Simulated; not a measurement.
Zn23CrS24 (cell with a defect)

```cif
data_structure
_symmetry_space_group_name_H-M 'P 1'
_symmetry_Int_Tables_number 1
_cell_length_a 9.9426
_cell_length_b 9.9426
_cell_length_c 9.9426
_cell_angle_alpha 84.081
_cell_angle_beta 84.081
_cell_angle_gamma 84.081
_cell_volume 968.18
loop_
_atom_site_label
_atom_site_type_symbol
_atom_site_fract_x
_atom_site_fract_y
_atom_site_fract_z
_atom_site_occupancy
Cr1 Cr 0.33093 0.16427 0.49760 1
Zn1 Zn 0.00093 0.33379 0.66665 1
Zn2 Zn 0.66563 0.00012 0.33327 1
Zn3 Zn 0.49998 0.83427 0.66712 1
Zn4 Zn 0.16660 0.49896 0.33346 1
Zn5 Zn 0.83282 0.66674 0.50020 1
Zn6 Zn 0.50046 0.33331 0.16760 1
Zn7 Zn 0.16679 0.99994 0.83230 1
Zn8 Zn 0.83341 0.16687 0.99949 1
Zn9 Zn 0.33353 0.66615 0.00007 1
Zn10 Zn 0.99973 0.83306 0.16640 1
Zn11 Zn 0.66702 0.50035 0.83369 1
Zn12 Zn 0.99776 0.16578 0.33201 1
Zn13 Zn 0.66831 0.33426 0.50084 1
Zn14 Zn 0.33244 0.99868 0.16443 1
Zn15 Zn 0.16535 0.83110 0.49911 1
Zn16 Zn 0.83345 0.50003 0.16695 1
Zn17 Zn 0.49961 0.66697 0.33357 1
Zn18 Zn 0.16690 0.33295 0.00031 1
Zn19 Zn 0.83364 0.00024 0.66628 1
Zn20 Zn 0.50093 0.16750 0.83498 1
Zn21 Zn 0.00029 0.66679 0.83336 1
Zn22 Zn 0.66669 0.83362 0.00012 1
Zn23 Zn 0.33417 0.50165 0.66759 1
S1 S 0.20430 0.03763 0.37097 1
S2 S 0.87640 0.20868 0.54192 1
S3 S 0.54104 0.87528 0.20830 1
S4 S 0.37525 0.70973 0.54202 1
S5 S 0.04163 0.37437 0.20862 1
S6 S 0.70827 0.54244 0.37512 1
S7 S 0.37535 0.20858 0.04306 1
S8 S 0.04195 0.87497 0.70770 1
S9 S 0.70910 0.04178 0.87494 1
S10 S 0.20845 0.54160 0.87577 1
S11 S 0.87496 0.70829 0.04163 1
S12 S 0.54238 0.37571 0.70904 1
S13 S 0.87344 0.04109 0.20755 1
S14 S 0.54311 0.20974 0.37697 1
S15 S 0.20776 0.87421 0.04010 1
S16 S 0.04088 0.70677 0.37442 1
S17 S 0.70862 0.37521 0.04216 1
S18 S 0.37507 0.54169 0.20889 1
S19 S 0.04222 0.20841 0.87503 1
S20 S 0.70836 0.87555 0.54174 1
S21 S 0.37640 0.04364 0.70978 1
S22 S 0.87550 0.54195 0.70854 1
S23 S 0.54188 0.70883 0.87528 1
S24 S 0.21031 0.37644 0.54307 1
```

Spin-polarised.

These are results of DFT PBE, scalar-relativistic, plane waves, PAW, not measurements.

**What can the converged valence pseudo-density, electron localisation function and spin density tell about the bonding?**

Zn–S (2.36 Å): ρ at the midpoint is about 0.49 e/Å³; the ELF peaks at about 0.90 in the valence shell of S, 0.8 Å from its nucleus, and is about 0.55 at the midpoint.
Cr–S (2.40 Å): ρ is about 0.49 e/Å³ halfway; the ELF peaks at about 0.90 in the valence shell of S, 0.8 Å from its nucleus, and is about 0.45 at the midpoint.
The largest spin moments sit on Cr: +3.2 μB in one cell of 48 atoms: a single local moment. The cell of the calculation (48 atoms) carries 4.0 μB of net spin moment.

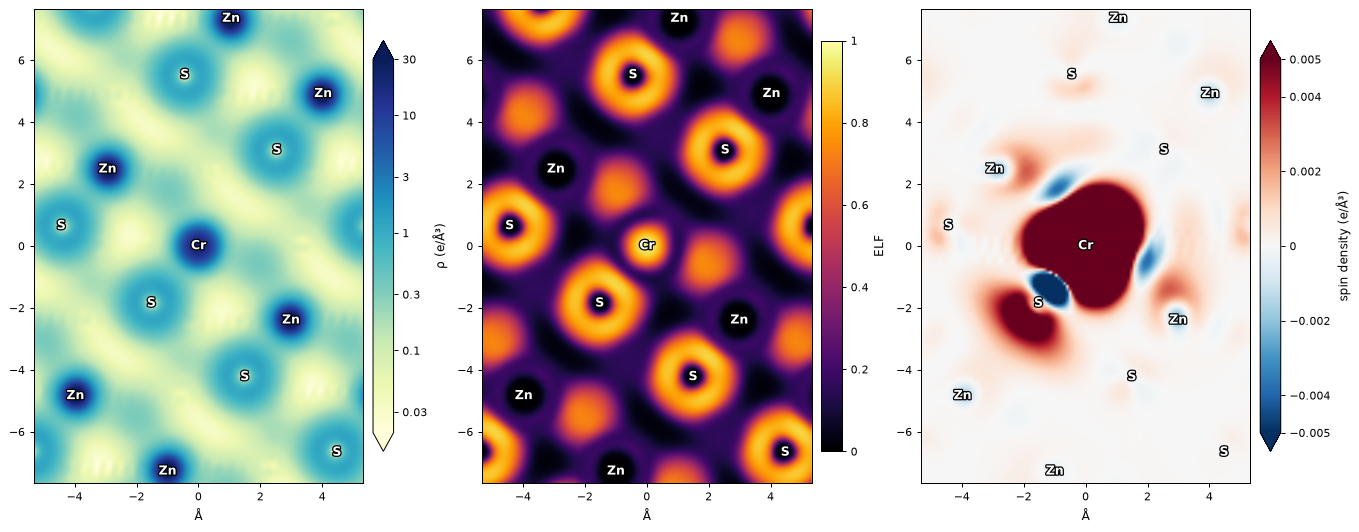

Computed valence pseudo-density, electron localisation function and spin density on the (011̄) plane of the calculation cell, in this order. 

Cost: a run of the PBE relaxation behind this (48 atoms in its input) took 7.9 min on 4 threads of Arm Neoverse V1, with a peak memory of 4.5 GiB. The command was `dft run input.yaml --threads 4 --pin off --max-ram 6144MiB --backend cpu --events-out ev --progress --plain --runs-dir out`. The host was shared, and the program was a development build.
